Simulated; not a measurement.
# Calculations on MnS

**1. One mode**

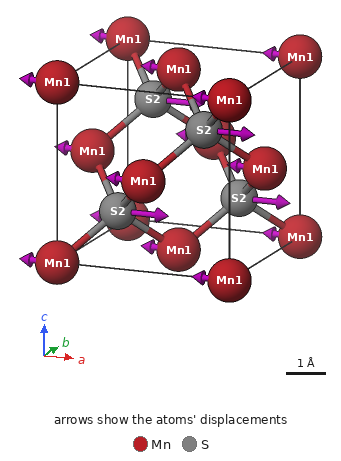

One vibrational mode of solid MnS at the zone centre. Displacements are drawn as purple arrows; their common scale and sign are arbitrary. A ball-and-stick model of the conventional cell (4 times the calculation's cell), seen slightly off an axis. Lengths and directions refer to the drawn axes.

Level of theory: DFT LDA, scalar-relativistic, plane waves, PAW.

Input file:
```yaml
crystal:
  lattice:
    - [0.0, 2.4344847682, 2.4344847682]
    - [2.4344847682, 0.0, 2.4344847682]
    - [2.4344847682, 2.4344847682, 0.0]
  atoms:
    - { symbol: Mn, position: [0.0, 0.0, 0.0] }
    - { symbol: S, position: [0.75, 0.75, 0.75] }
basis:
  ecutwfc: 420
kpoints:
  mp_grid: { grid: [14, 14, 14] }
hamiltonian:
  xc: lda
scf:
  occupations: { method: gaussian, width: 0.2 }
output:
  eigenvalues: true
phonons:
  method: dfpt
  eigenvectors: true
```

Launched with:
```bash
dft run input.yaml --threads 1 --pin off --max-ram 3072MiB --backend cpu --events-out ev --progress --plain --runs-dir out
```

The frequencies depend somewhat on the k-mesh and the smearing.

Describe the mode and give its frequency.

This is the T₂ mode (triply degenerate; one member of the set is drawn) at 463 cm⁻¹, the only optical level, infrared- and Raman-active by symmetry. The S sublattice moves against the Mn sublattice, along a; the kinetic energy is shared as S 63 %, Mn 37 %. In this calculation the crystal has no gap, so free carriers would screen its infrared response.

Limits of the set-up: an element that often carries a moment was run without spin polarisation.

**2. One mode**

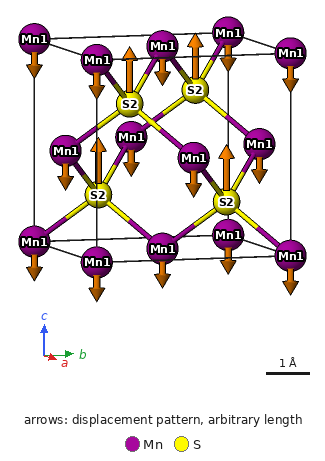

One vibrational mode of a crystal of MnS at 0.98 times its rest volume at the zone centre. The orange arrows give the relative displacements of the atoms. A ball-and-stick model of the conventional cell (4 times the calculation's cell), seen slightly off an axis. Lengths and directions refer to the drawn axes.

Level of theory: DFT LDA, scalar-relativistic, plane waves, PAW. (plane-wave cutoff 420 eV; k-point mesh 14 × 14 × 14; occupations gaussian; smearing width 0.2 eV; no spin polarisation)

The frequencies depend somewhat on the k-mesh and the smearing.

Question: Describe the mode and give its frequency.

Answer: This is the T₂ mode (triply degenerate; one member of the set is drawn) at 477 cm⁻¹, the only optical level, infrared- and Raman-active by symmetry. The S sublattice moves against the Mn sublattice, along c; the kinetic energy is shared as S 63 %, Mn 37 %. In this calculation the crystal has no gap, so free carriers would screen its infrared response.

Limits of the set-up: an element that often carries a moment was run without spin polarisation.

**3. Softest mode**

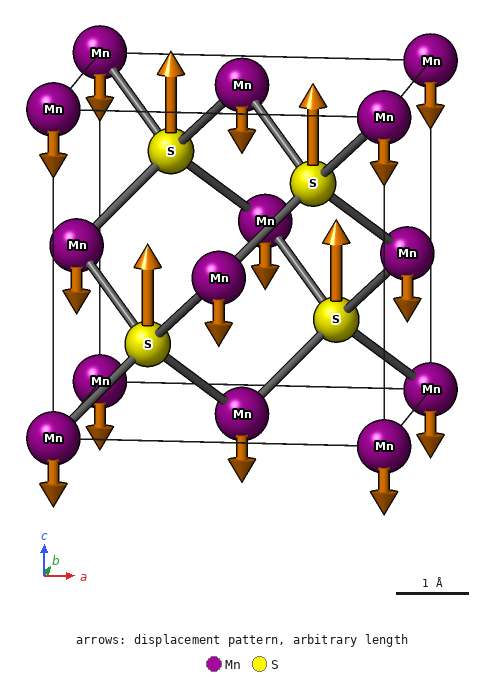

The lowest optical mode of solid MnS relaxed at 25 GPa, space group F-43m (No. 216), at the zone centre. The orange arrows give the relative displacements of the atoms. Style: ball-and-stick. Shown: the conventional cell (4 times the calculation's cell), from a free direction. Lengths and directions refer to the drawn axes.

All numbers below come from DFT LDA, scalar-relativistic, plane waves, PAW.

The input:
```yaml
crystal:
  lattice:
    - [0.0, 2.3405416383, 2.3405416383]
    - [2.3405416383, 0.0, 2.3405416383]
    - [2.3405416383, 2.3405416383, 0.0]
  atoms:
    - { symbol: Mn, position: [0.0, 0.0, 0.0] }
    - { symbol: S, position: [0.75, 0.75, 0.75] }
basis:
  ecutwfc: 420
kpoints:
  mp_grid: { grid: [16, 16, 16] }
hamiltonian:
  xc: lda
scf:
  occupations: { method: gaussian, width: 0.2 }
output:
  eigenvalues: true
phonons:
  method: dfpt
  eigenvectors: true
```

Command:
```bash
dft run input.yaml --threads 1 --pin off --max-ram 3072MiB --backend cpu --events-out ev --progress --plain --runs-dir out
```

The frequencies depend somewhat on the k-mesh and the smearing.

Is the structure stable against all modes at this point?

Answer. Yes: this softest mode has a real frequency, and so have all others here. That speaks for this wave vector alone: the rest of the zone isn't judged here. This is the T₂ mode (triply degenerate; one member of the set is drawn) at 67.8 meV, the only optical level, infrared- and Raman-active by symmetry. The S sublattice moves against the Mn sublattice, along c; the kinetic energy is shared as S 63 %, Mn 37 %. In this calculation the crystal has no gap, so free carriers would screen its infrared response.

Limits of the set-up: an element that often carries a moment was run without spin polarisation.

Run times: 3 timed runs behind this (LDA phonon) took 35 to 46 s of wall time each, on one thread of Arm Neoverse V1. The hosts were shared, and the program was a development build.
